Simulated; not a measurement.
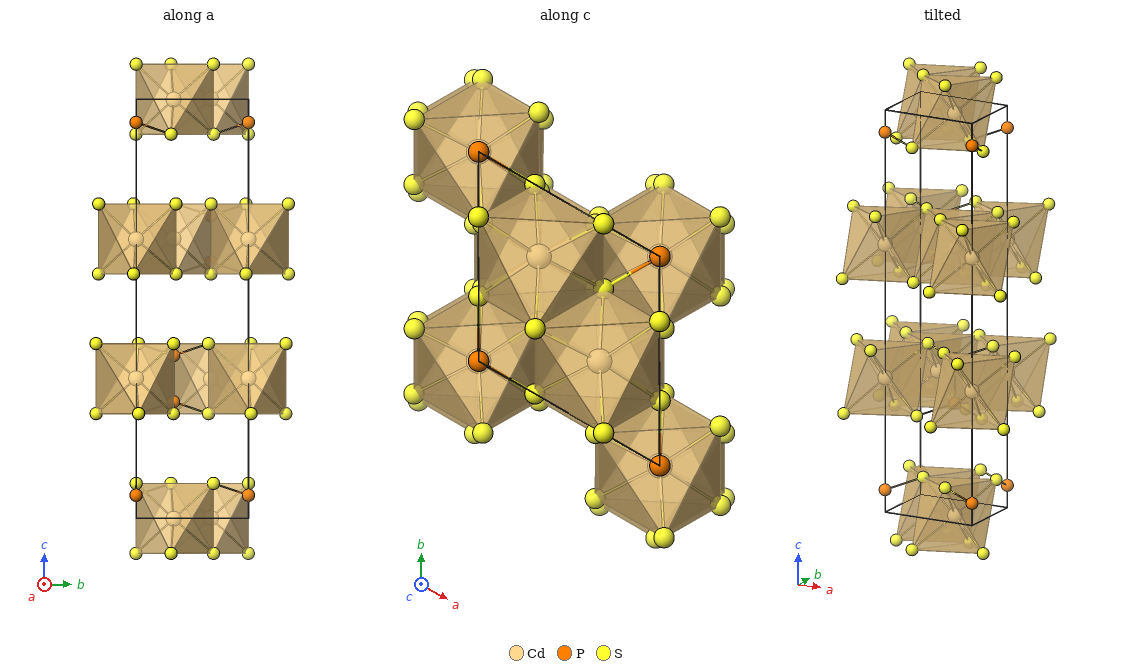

Figure: polyhedral view along the a axis, along the c axis and slightly off an axis. Thin lines show the conventional unit cell, with boundary atoms drawn in all their periodic places. Some atoms of the next cells are drawn as well.

Cell constants: a = 6.253 Å, b = 6.253 Å, c = 20.201 Å, α = 90.00°, β = 90.00°, γ = 120.00°.

Sticks mark Cd–S up to 3.24 Å, P–P up to 2.48 Å, P–S up to 2.46 Å (cut-off distances).

The composition is CdPS$_{3}$.

### Which Bravais lattice does it have?

Rhombohedral (trigonal R) lattice; the crystal system is trigonal.

### To which atoms is each Cd bonded?

Each Cd has six S in a distorted octahedral arrangement at about 2.7 Å.

### What is the coordination of S?

Two Cd and one P in a trigonal pyramidal arrangement (about 2.7 Å to Cd, 2.0 Å to P).

### In how many dimensions do the bonds extend?

The contacts within bonding distance build CdPS3 layers parallel to (001).

### How are the polyhedra built and linked?

The polyhedra are CdS6 octahedra; they share edges.

Origin of the cell: a structure listed in the Materials Project. Earlier steps of the study, as a rule a relaxation of our own, may have changed the cell and positions, so they can lie some per cent off the listed ones. A calculation with the program used it as input.

Cost: the PBE single point behind this (10 atoms in its input) took 26 s (wall time) on one thread of Arm Neoverse V2, with a peak memory of 0.66 GiB. Launch command: `dft run input.yaml --threads 1 --pin off --max-ram 2560MiB --backend cpu --events-out ev --progress --plain --runs-dir out`. The host was shared with other jobs. The program was a development build.
